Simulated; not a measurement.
# A series of single points on SnP

System: SnP (2 atoms in the cell).
Method: DFT PBEsol, scalar-relativistic, plane waves, PAW, no spin polarisation.

The 5 runs differ only in the geometry, by a strain of the cell at fixed fractional positions. Against run 3, the strain is εzz = η. The structure derives from an entry of the Crystallography Open Database.

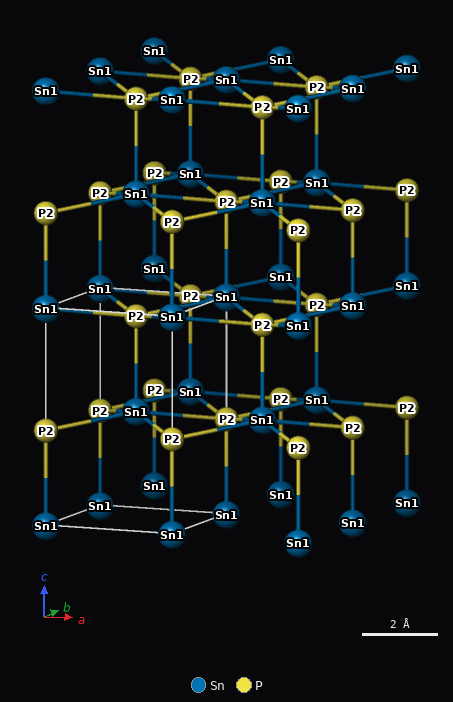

Figure 1. The structure of run 3 (ball-and-stick view of the cell 2 times as large as that of the calculation, set on its symmetry axes, repeated 2 × 2 × 2, seen slightly off an axis; atoms are numbered from 1 in the order of the input).

## Input of run 3
```yaml
crystal:
  lattice:
    - [-1.8532, 1.8532, 2.9688320412]
    - [1.8532, -1.8532, 2.9688320412]
    - [1.8532, 1.8532, -2.9688320412]
  atoms:
    - { symbol: Sn, position: [0.9941720231, 0.9941720231, 0.0] }
    - { symbol: P, position: [0.4338279769, 0.4338279769, 0.0] }
basis:
  ecutwfc: 420
kpoints:
  mp_grid: { grid: [16, 16, 16] }
hamiltonian:
  xc: pbesol
scf:
  occupations: { method: gaussian, width: 0.15 }
output:
  forces: true
  stress: true
  eigenvalues: true
```

Command:
```bash
dft run input.yaml --threads 1 --pin off --max-ram 2048MiB --backend cpu --events-out ev --progress --plain --runs-dir out
```

Lattice vectors (Å) and fractional positions of run 3:
```
  -1.853200    1.853200    2.968832
   1.853200   -1.853200    2.968832
   1.853200    1.853200   -2.968832
Sn  0.994172  0.994172  0.000000
P   0.433828  0.433828  0.000000
```

Run 2 differs from it as follows:
```diff
-    - [-1.8532, 1.8532, 2.9688320412]
-    - [1.8532, -1.8532, 2.9688320412]
-    - [1.8532, 1.8532, -2.9688320412]
+    - [-1.8532, 1.8532, 2.8946]
+    - [1.8532, -1.8532, 2.8946]
+    - [1.8532, 1.8532, -2.8946]
```

## Results, with one run withheld

| run | strain parameter η (%) | free energy per atom, from the lowest run given (meV) | pressure (GPa) |
| --- | --- | --- | --- |
| 1 | −4.9997 | 42.65 | 11.31 |
| 2 | −2.5004 | ? | ? |
| 3 | 0.0000 | 0.00 | 6.13 |
| 4 | 2.4999 | 3.97 | 4.41 |
| 5 | 4.9992 | 19.04 | 3.06 |

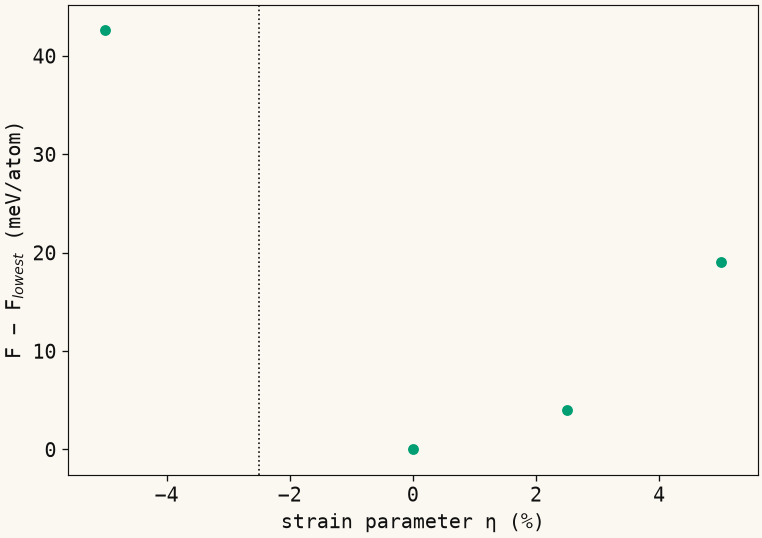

Figure 2. Free energy per atom of the runs given; the dotted line marks run 2.

Estimate the energy of run 2 from the others.

A quadratic polynomial in the coordinate, fitted to the 4 runs given, misses them by at most 1.26 meV per atom. With x = η − 0.6249, it reads F = −0.024153 − 0.79477 x + 1.2026 x² (meV per atom). At run 2 it gives 14.21 meV per atom, and the run itself gives 11.20. The fit has its minimum at η = 0.9553 %. So low a polynomial doesn't follow these energies more closely.

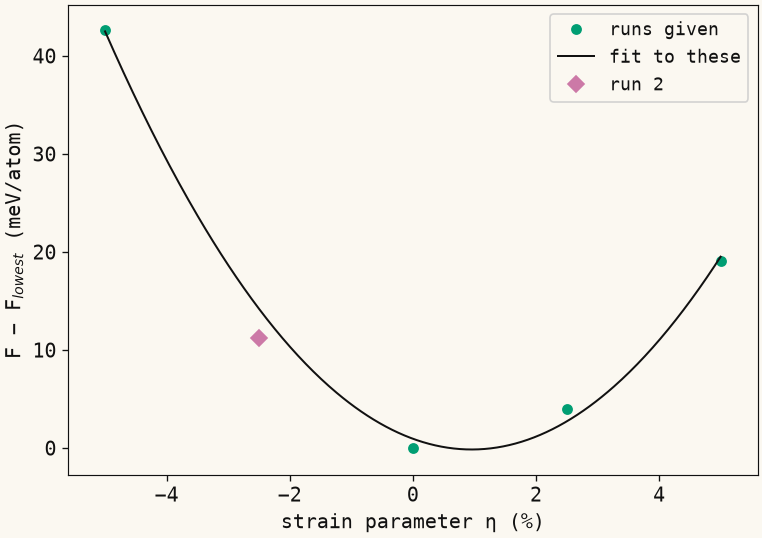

Figure 3. The fit and the withheld run.

## Output, shortened to warnings, some set-up lines, iterations and results (run 2)
```
Basis set: ecut = 420 eV, 789 PW (Γ), exchange–correlation on 54×54×54 points (8 copies of the dense FFT grid, shifted against one another)
Symmetry: 8 space group operations
k-points: 349 of 4096 (time reversal used)
Initial density: superposition of atomic densities (neutral atoms: chi_scale 0, normalization atom), corrected by the library's trained network
[...]
SCF iter   1: F=—  HF=-6689.853732 eV  |F-HF|=—  |Δ(HF+E_count)|=         —  Δρ=4.33e-3  dr2=1.09e-2  ethr=1.77e-3  ⟨swp⟩=5.8  Hψ=29786  notcnv=0
SCF iter   2: F=—  HF=-6689.850025 eV  |F-HF|=—  |Δ(HF+E_count)|=   3.71e-3  Δρ=2.59e-3  dr2=3.55e-3  ethr=5.72e-5  ⟨swp⟩=1.9  Hψ=8220  notcnv=0
SCF iter   3: F=—  HF=-6689.848956 eV  |F-HF|=—  |Δ(HF+E_count)|=   1.07e-3  Δρ=8.19e-4  dr2=1.55e-4  ethr=1.87e-5  ⟨swp⟩=2.0  Hψ=8148  notcnv=0
SCF iter   4: F=—  HF=-6689.848868 eV  |F-HF|=—  |Δ(HF+E_count)|=   8.86e-5  Δρ=3.50e-4  dr2=3.05e-5  ethr=8.15e-7  ⟨swp⟩=2.0  Hψ=7744  notcnv=0
SCF iter   5: F=—  HF=-6689.848862 eV  |F-HF|=—  |Δ(HF+E_count)|=   5.57e-6  Δρ=8.31e-5  dr2=2.49e-6  ethr=1.61e-7  ⟨swp⟩=2.0  Hψ=7937  notcnv=0
SCF iter   6: F=—  HF=-6689.848862 eV  |F-HF|=—  |Δ(HF+E_count)|=   4.21e-7  Δρ=2.54e-5  dr2=2.56e-7  ethr=1.31e-8  ⟨swp⟩=2.1  Hψ=8219  notcnv=0
SCF iter   7: F=-6689.848862 eV  HF=-6689.848862 eV  |F-HF|=1.35e-8  |Δ(HF+E_count)|=   4.64e-8  Δρ=6.33e-6  dr2=1.50e-8  ethr=5.26e-10  ⟨swp⟩=7.9  Hψ=25571  notcnv=0
SCF 1 converged in 7 iterations: F = -6689.848862 eV  dr2 = 1.50e-8
SCF converged after 7 iterations
Free energy (F): -6689.848862 eV
Harris-Foulkes:  -6689.848862 eV  (|F-HF|=1.35e-8)
Internal energy: -6689.843315 eV  (E = F + TS)
E sigma→0 (E₀):  -6689.846088 eV
Entropy (-TS):   -0.005546 eV (-2.773 meV/atom)
Fermi energy:    11.517201 eV
--- Per-component energies (eV) ---
  E_band       = -50.828930
  E_kinetic    = 260.645175
  E_local      = -909.312569  (includes V_loc(G=0)·N_el)
  E_nonlocal   = 4.385666
  E_hartree    = 558.719470
  E_xc         = -441.718856
  E_vxc        = -159.655027  (∫ρ·V_xc dr)
  E_paw        = -4620.598164  (= ΣΔE_a)
  E_vpaw       = -364.336423  (= ΣTr[D̂ρ^β])
  E_aug_tail   = 0.000003  (compensation charges beyond the density's cutoff)
  E_ewald      = -1542.294975
  E_core_change = 0.330936  (= ΣΔE_core)
  E_smearing   = -0.005546  (= −TS)
  E_closure    = 0.000000  (closes the sum)
  Σ components = -6689.848862   (vs F -6689.848862, Δ=0.00e0)
--- Forces (eV/Å), atoms counted from 1 ---
  atom   1  Sn    -0.00000000     0.00000000    -0.18122986
  atom   2  P      0.00000000     0.00000000     0.18122149
  max |Σ_I F_I| component: 8.37e-6 eV/Å
--- Stress (GPa, compression-positive) ---
        9.369852       0.000000      -0.000000
        0.000000       9.369852       0.000000
       -0.000000      -0.000000       6.414469
  P = ⅓ Tr σ = 8.3847 GPa (83.847 kbar)
```

Cost: 5 timed runs behind this (PBEsol single point; inputs of 2 atoms) took 16 to 17 s of wall time each (median 17 s), on one thread of Arm Neoverse V2. The hosts were shared, and the program was a development build.
